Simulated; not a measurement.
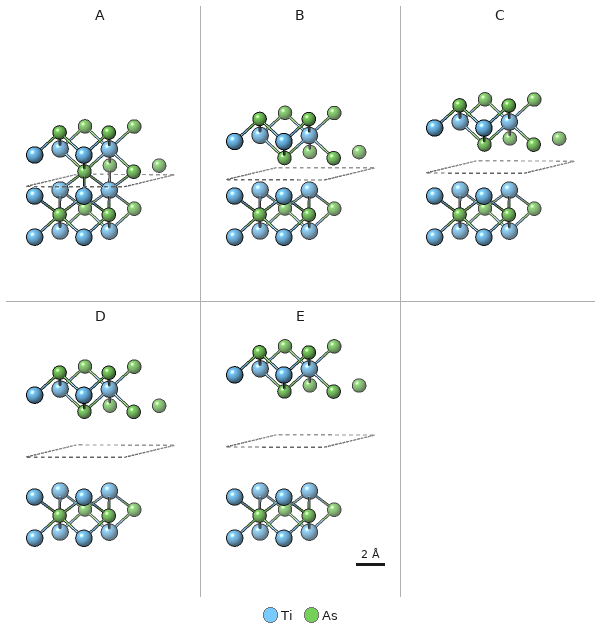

A scan of solid TiAs (P6_3/mmc) along one coordinate. The picture is a ball-and-stick view of the layers on both sides of the dashed plane, seen from the side, nearly along that plane.

Level of theory: DFT PBEsol, scalar-relativistic, plane waves, PAW. Settings: plane-wave cutoff 420 eV; k-point mesh 15 × 15 × 4; occupations gaussian; smearing width 0.15 eV; no spin polarisation. Energies (free energies at the smearing named) are counted from the relaxed crystal.

### Which coordinate changes from frame to frame?

The crystal is pulled apart rigidly along the normal of the (0 0 1) plane of the conventional cell, at a cut between a plane of Ti below and one of As above, 1.52 Å apart. In the frames the opening is 0.00 Å (A), 1.00 Å (B), 2.00 Å (C), 4.50 Å (D), 6.00 Å (E). One cut stands in each cell, which starts 12.2 Å high; nothing is relaxed, and the dashed outline marks the cut. Their energies are 0.00 J/m², 2.31 J/m², 4.23 J/m², 5.10 J/m², 5.12 J/m².

Run times: 12 of the runs behind this (PBEsol single point; inputs of 8 atoms) took 20 to 49 s of wall time each (median 33 s), on 2 threads of AMD EPYC 7B13 (Zen 3). The hosts were shared with other jobs. The program was a development build.
